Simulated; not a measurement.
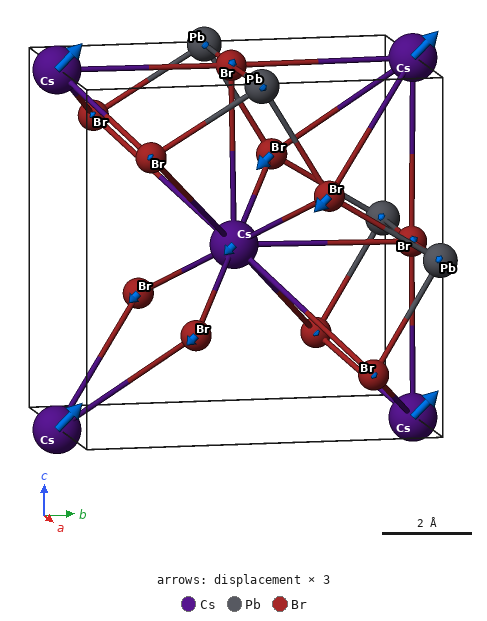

This is a relaxation of a crystal of CsPbBr₃ (built on the database structure type). The starting structure is drawn; blue arrows show the displacements (the part carried along by the change of the cell is left out), magnified 3 times.

Style: ball-and-stick. Shown: the cell of the calculation, slightly off an axis.

Level of theory: DFT, PBEsol, plane waves, PAW. Settings: plane-wave cutoff 420 eV; k-point mesh 4 × 4 × 4; occupations fermi dirac; smearing width 0.03 eV; no spin polarisation; cell and atoms relaxed; force threshold 0.01 eV/Å; at most 120 steps.

**Describe the change and its energy.**

The atom that moves furthest relative to the cell is a Cs atom (0.28 Å along [0 1 1]). By element the largest moves are Cs 0.28 Å, Br 0.17 Å, Pb 0.05 Å. Cell: a 6.037 → 5.965 Å (−1.2 %), b = c 8.217 → 8.116 Å (−1.2 %), α 90.1° → 89.9°. Volume −3.6 %. Near-neighbour distances that change, for instance: Br–Cs 4.695 → 4.352 Å, Br–Cs 4.750 → 5.052 Å, Br–Cs 4.021 → 3.805 Å, Br–Cs 4.120 → 3.940 Å. Among the angles between lasting bonds that change: Pb–Br–Pb 152.6° → 145.7°, Pb–Br–Pb 151.1° → 155.4°, Cs–Br–Cs 179.1° → 174.9°. The space group stays Amm2 (No. 38). After 9 accepted moves (11 points after the start) the energy has fallen by 3.8 meV per atom. The largest force component goes from 0.014 to 0.00079 eV/Å. The pressure goes from −0.73 to 0.00 GPa. The line search rejected the trial step at point 7 of the run, counted from 0. The SCF was repeated once at an unchanged geometry on a basis and grid sized afresh for the cell, which shifted the energy by 0.1 meV per atom at most.

Run time: the PBEsol relaxation behind this (10 atoms in its input) needed 2.2 min of wall time on 4 threads of Arm Neoverse V1, with a peak memory of 0.98 GiB. Launch command: `dft run input.yaml --threads 4 --pin off --max-ram 4608MiB --backend cpu --events-out ev --progress --plain --runs-dir out`. The host was shared, so the time is rough. The program was a development build.
